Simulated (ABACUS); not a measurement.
**Electronic-structure run of SnS₂ (part 2 of 2)**

Continued. System: SnS₂ (P-3m1, 3 atoms in the cell). Method: Kohn-Sham DFT of a periodic cell, HLE16, PseudoDojo NC SR 0.4.1 PBE standard, no spin polarisation (ABACUS 3.10.1); cutoff 993.22 eV, 6×6×4 k-mesh, fermi-dirac of 0.05 eV. The structure derives from an entry of the Crystallography Open Database.

What the program printed, continued:
```
----------------------------------------------------------
 E_KohnSham     -215.7413581469      -2935.3117650572
 E_Harris       -214.4538100259      -2917.7937741615
 E_Fermi        0.3779519865         5.1423005875
----------------------------------------------------------

 PW ALGORITHM --------------- ION=   1  ELEC=   3--------------------------------

 Density error is 0.00298179611919
                          Error Threshold = 7.98697198074e-05
----------------------------------------------------------
     Energy           Rydberg                 eV
----------------------------------------------------------
 E_KohnSham     -215.7477912778      -2935.3992922931
 E_Harris       -215.9592412410      -2938.2762166344
 E_Fermi        0.3794333035         5.1624549389
----------------------------------------------------------

 PW ALGORITHM --------------- ION=   1  ELEC=   4--------------------------------

 Density error is 0.000299850909767
                          Error Threshold = 1.14684466123e-05
----------------------------------------------------------
     Energy           Rydberg                 eV
----------------------------------------------------------
 E_KohnSham     -215.7489661495      -2935.4152772418
 E_Harris       -215.6488518872      -2934.0531528243
 E_Fermi        0.3850538131         5.2389258947
----------------------------------------------------------

 PW ALGORITHM --------------- ION=   1  ELEC=   5--------------------------------

 Density error is 1.84189660369e-05
                          Error Threshold = 1.15327272987e-06
----------------------------------------------------------
     Energy           Rydberg                 eV
----------------------------------------------------------
 E_KohnSham     -215.7491605110      -2935.4179216669
 E_Harris       -215.7390164603      -2935.2799047758
 E_Fermi        0.3867321970         5.2617614792
----------------------------------------------------------

 PW ALGORITHM --------------- ION=   1  ELEC=   6--------------------------------

 Density error is 1.2502112606e-06
                          Error Threshold = 7.08421770648e-08
----------------------------------------------------------
     Energy           Rydberg                 eV
----------------------------------------------------------
 E_KohnSham     -215.7491846039      -2935.4182494670
 E_Harris       -215.7442035320      -2935.3504785074
 E_Fermi        0.3886503804         5.2878597032
----------------------------------------------------------

 PW ALGORITHM --------------- ION=   1  ELEC=   7--------------------------------

 Density error is 2.72696650823e-08
                          Error Threshold = 4.80850484845e-09
----------------------------------------------------------
     Energy           Rydberg                 eV
----------------------------------------------------------
 E_KohnSham     -215.7491878453      -2935.4182935689
 E_Harris       -215.7489840929      -2935.4155213742
 E_Fermi        0.3888544597         5.2906363440
----------------------------------------------------------

 PW ALGORITHM --------------- ION=   1  ELEC=   8--------------------------------

 Density error is 2.53919013612e-09
                          Error Threshold = 1.0488332724e-10
----------------------------------------------------------
     Energy           Rydberg                 eV
----------------------------------------------------------
 E_KohnSham     -215.7491880361      -2935.4182961637
 E_KS(sigma->0) -215.7491880360      -2935.4182961635
 E_Harris       -215.7490863920      -2935.4169132251
 E_band         -14.9804132163       -203.8189781357
 E_one_elec     -85.6587847305       -1165.4475560896
 E_Hartree      59.3054893597        806.8925779697
 E_xc           -71.8232052765       -977.2048403839
 E_Ewald        -117.5726873887      -1599.6584776593
 E_entropy(-TS) -0.0000000000        -0.0000000005
 E_descf        0.0000000000         0.0000000000
 E_exx          0.0000000000         0.0000000000
 E_Fermi        0.3888583780         5.2906896553
----------------------------------------------------------

 charge density convergence is achieved
 final etot is -2935.4182962 eV
 EFERMI = 5.2906896553 eV

 STATE ENERGY(eV) AND OCCUPATIONS    NSPIN == 1
 1/6 kpoint (Cartesian) = 0.0000 0.0000 0.0000 (4735 pws)
       1       -19.6179      0.0138889
       2       -19.6179      0.0138889
       3       -19.6034      0.0138889
       4       -19.5829      0.0138889
       5       -19.5829      0.0138889
       6       -9.33424      0.0138889
       7       -7.46098      0.0138889
       8      -0.948823      0.0138889
       9        3.71383      0.0138889
      10        3.71383      0.0138889
      11        3.90647      0.0138889
      12        3.90647      0.0138889
      13        4.30386      0.0138889
      14        6.84806    4.12581e-16
      15        8.89700    6.58668e-34
      16        10.2679    8.15183e-46
      17        10.2679    8.15183e-46
      18        13.9178    1.61765e-77
      19        14.2824    1.10145e-80
      20        14.2824    1.10145e-80
      21        16.0211        0.00000
      22        16.0211        0.00000
      23        16.9008        0.00000

 2/6 kpoint (Cartesian) = -0.045800 0.026443 0.0000 (4790 pws)
       1       -19.6264      0.0833333
       2       -19.6070      0.0833333
       3       -19.5960      0.0833333
       4       -19.5888      0.0833333
       5       -19.5826      0.0833333
       6       -9.04421      0.0833333
       7       -7.29126      0.0833333
       8      -0.951916      0.0833333
       9        2.10514      0.0833333
      10        3.01873      0.0833333
      11        3.10721      0.0833333
      12        4.13415      0.0833333
      13        4.26993      0.0833333
      14        7.44550    1.60097e-20
      15        9.64199    1.33624e-39
      16        10.4850    6.36699e-47
      17        10.6912    1.02950e-48
      18        13.0168    6.50190e-69
      19        14.2580    1.07514e-79
      20        14.6564    3.72838e-83
      21        15.2506    2.57269e-88
      22        16.0682        0.00000
      23        16.3556        0.00000

 3/6 kpoint (Cartesian) = -0.091600 0.052885 0.0000 (4774 pws)
       1       -19.6477      0.0833333
       2       -19.6025      0.0833333
       3       -19.5975      0.0833333
       4       -19.5750      0.0833333
       5       -19.5695      0.0833333
       6       -8.27064      0.0833333
       7       -6.99828      0.0833333
       8       -1.56031      0.0833333
       9       0.749812      0.0833333
      10        2.00169      0.0833333
      11        2.27524      0.0833333
      12        3.93898      0.0833333
      13        4.05951      0.0833333
      14        6.84551    2.60521e-15
      15        9.86560    1.52622e-41
      16        11.0093    1.77680e-51
      17        11.5777    2.05319e-56
      18        12.0242    2.71933e-60
      19        15.0118    3.04746e-86
      20        16.1163        0.00000
      21        16.2229        0.00000
      22        17.0868        0.00000
      23        17.7135        0.00000

 4/6 kpoint (Cartesian) = 0.13740 0.23798 0.0000 (4762 pws)
       1       -19.6594      0.0416667
       2       -19.6073      0.0416667
       3       -19.5979      0.0416667
       4       -19.5656      0.0416667
       5       -19.5578      0.0416667
       6       -7.59431      0.0416667
       7       -7.04305      0.0416667
       8       -2.21063      0.0416667
       9       0.333800      0.0416667
      10        1.93234      0.0416667
      11        1.98479      0.0416667
      12        3.54864      0.0416667
      13        3.98529      0.0416667
      14        6.45552    3.17842e-12
      15        9.71496    1.55265e-40
      16        10.9722    1.86395e-51
      17        11.3022    2.53535e-54
      18        12.2567    1.30049e-62
      19        16.2831        0.00000
      20        16.5491        0.00000
      21        18.0795        0.00000
      22        18.9588        0.00000
      23        19.1837        0.00000

 5/6 kpoint (Cartesian) = -0.045800 0.079328 0.0000 (4783 pws)
       1       -19.6352      0.0833333
       2       -19.6049      0.0833333
       3       -19.5947      0.0833333
       4       -19.5885      0.0833333
       5       -19.5712      0.0833333
       6       -8.50647      0.0833333
       7       -7.05052      0.0833333
       8       -1.27261      0.0833333
       9        1.36554      0.0833333
      10        1.41672      0.0833333
      11        3.12688      0.0833333
      12        3.34251      0.0833333
      13        4.18376      0.0833333
      14        7.33389    1.49208e-19
      15        10.6370    3.04247e-48
      16        10.7810    1.70732e-49
      17        11.2849    7.17531e-54
      18        12.5745    4.51418e-65
      19        13.0983    1.27251e-69
      20        15.9577        0.00000
      21        16.3341        0.00000
      22        16.4774        0.00000
      23        17.2602        0.00000

 6/6 kpoint (Cartesian) = 0.13740 0.18510 0.0000 (4776 pws)
       1       -19.6460       0.166667
       2       -19.6064       0.166667
       3       -19.5989       0.166667
       4       -19.5747       0.166667
       5       -19.5624       0.166667
       6       -7.67864       0.166667
       7       -6.94668       0.166667
       8       -2.13171       0.166667
       9       0.620650       0.166667
      10        1.42897       0.166667
      11        2.07042       0.166667
      12        3.22556       0.166667
      13        3.70999       0.166667
      14        6.87859    2.68850e-15
      15        10.8057    2.08580e-49
      16        11.2026    7.43437e-53
      17        11.9717    1.55428e-59
      18        12.1052    1.07664e-60
      19        14.4176    8.84765e-81
      20        16.1571        0.00000
      21        17.3015        0.00000
      22        17.9941        0.00000
      23        18.6743        0.00000

------------------------------------------------------------------------------------------
 TOTAL-FORCE (eV/Angstrom)
------------------------------------------------------------------------------------------
                       Sn1         0.0000000000         0.0000000000         0.0000000000
                        S1         0.0000000000         0.0000000000         1.9230355502
                        S2         0.0000000000         0.0000000000        -1.9230355502
------------------------------------------------------------------------------------------

----------------------------------------------------------------
 TOTAL-STRESS (KBAR)
----------------------------------------------------------------
       -90.7771170022         0.0000000000        -0.0000000000
         0.0000000000       -90.7771170006        -0.0000000000
        -0.0000000000         0.0000000000       -76.4868836640
----------------------------------------------------------------
 TOTAL-PRESSURE: -86.013706 KBAR

 --------------------------------------------
 !FINAL_ETOT_IS -2935.4182961637256994 eV
 --------------------------------------------
```

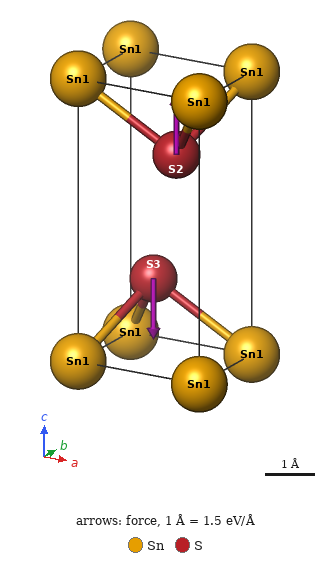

*Forces on the atoms as pink arrows (ball-and-stick view of the cell of the calculation, seen slightly off an axis; atoms are numbered from 1 in the order of the input).*

The largest act on S2, S3 (1.92 eV/Å). The geometry is not a stationary point of this energy.

This output came from the following input.

Input file:
```
INPUT_PARAMETERS
suffix              SnS2
calculation         scf
basis_type          pw
pseudo_dir          ./
symmetry            1
dft_functional      GGA_XC_HLE16
ecutwfc             73
pseudo_rcut         10
nspin               1
nbands              23
ks_solver           dav
smearing_method     fd
smearing_sigma      0.00367493
scf_thr             1e-08
scf_nmax            100
mixing_type         broyden
mixing_beta         0.7
cal_force           1
cal_stress          1
out_chg             1
kpar                4
```

File STRU:
```
ATOMIC_SPECIES
Sn 118.7100 Sn.upf
S 32.0600 S.upf

LATTICE_CONSTANT
1.8897261246

LATTICE_VECTORS
3.6390000000 0.0000000000 0.0000000000
-1.8195000000 3.1514664444 0.0000000000
0.0000000000 0.0000000000 5.8680000000

ATOMIC_POSITIONS
Direct

Sn
0.0
1
0.0000000000 0.0000000000 0.0000000000 1 1 1

S
0.0
2
0.6666666667 0.3333333333 0.7500000000 1 1 1
0.3333333333 0.6666666667 0.2500000000 1 1 1
```

File KPT:
```
K_POINTS
0
Gamma
6 6 4 0 0 0
```

Launched with:
```bash
OMP_NUM_THREADS=1 mpirun -np 4 abacus > log
```

Key numbers:

- outcome: converged
- space group (tolerance 0.01 Å): P-3m1 (164)
- electrons treated: 26
- free energy: −2935.4183 eV
- Fermi energy of the self-consistent step: 5.291 eV
- gap on the k-point mesh: 1.98 eV
- pressure: −8.60 GPa
- largest force (length of the vector): 1.923 eV/Å
- hardware: 4 threads of Intel Xeon @ 2.90GHz (Ice Lake), 16 GiB of memory available, shared host

The cell is under a tension of 8.6 GPa at this level, so it is not at its volume of zero pressure.
